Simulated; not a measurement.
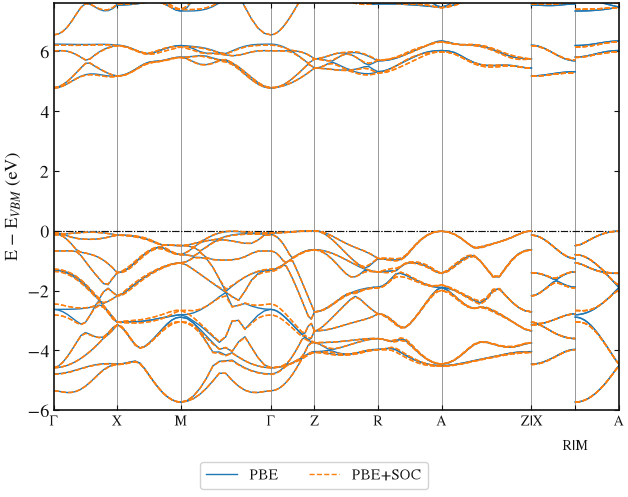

Band structures of HfO₂, space group P4_2/nmc, 6 atoms in the cell (a = 3.558 Å, c = 5.172 Å (tetragonal axes)), by two methods on the same cell. Each is counted from its own valence-band top.

> What changes from one method to the other?

The gap hardly changes: PBE gives a gap of 4.77 eV along the path and PBE+SOC gives a gap of 4.77 eV along the path.

Settings. PBE: built-in PAW, no spin polarisation, no spin-orbit coupling, 6×6×5 k mesh, 420 eV cutoff, Fermi-Dirac smearing of 0.05 eV. PBE+SOC: built-in PAW, spin-orbit coupling, no magnetisation, 8×8×5 k mesh, 420 eV cutoff, Fermi-Dirac smearing of 0.05 eV.

The cell is at 10 GPa in PBE and 10 GPa in PBE+SOC. LDA, GGA and most meta-GGA functionals understate gaps. Most measured crystals of this composition in the Crystallography Open Database have another space group (No. 14). The usual form of HfO2 is monoclinic.

Wall time of the runs with 6 atoms in the input: PBE band structure, 4.7 s on 2 threads of Intel Xeon Platinum 8581C (Emerald Rapids); PBE band structure with spin-orbit coupling, 2.4 min on 2 threads of Arm Neoverse V1. Each time covers all that its run computed. The hosts were shared, and the program was a development build.
